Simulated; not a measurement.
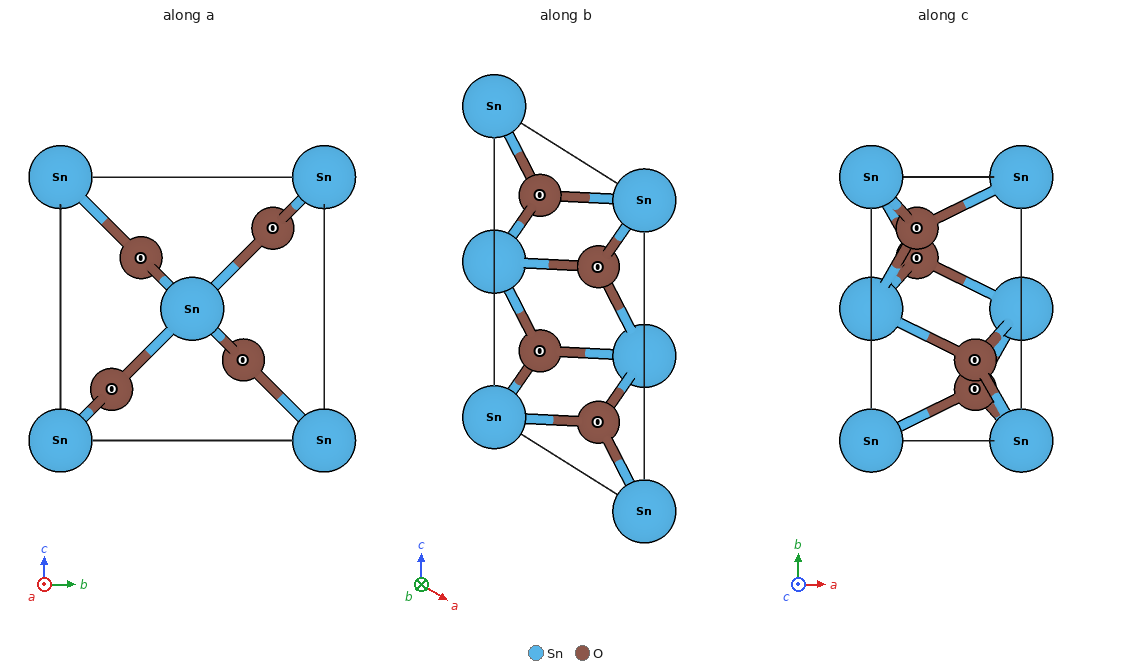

An orthographic ball-and-stick view of the structure, along the a axis, along the b axis and along the c axis. The lines enclose the conventional unit cell; boundary atoms appear with their images.

Connected in the drawing: O–Sn up to 2.56 Å (cut-off distances).

The composition is SnO₂.

### What are the neighbours of O?

Each O has three Sn.

### What is the topology of the bonding, in broad terms?

The bonds build a three-dimensional framework.

The cell started as a measured structure from the Crystallography Open Database. The cell was then strained or its atoms displaced on purpose. A calculation with the program used it as input.

Cost: a run of the r2SCAN single point behind this (6 atoms in its input) needed 16 s (wall time) on one thread of Intel Xeon 6975P-C (Granite Rapids), with a peak memory of 0.66 GiB. The host was shared, and the program was a development build.
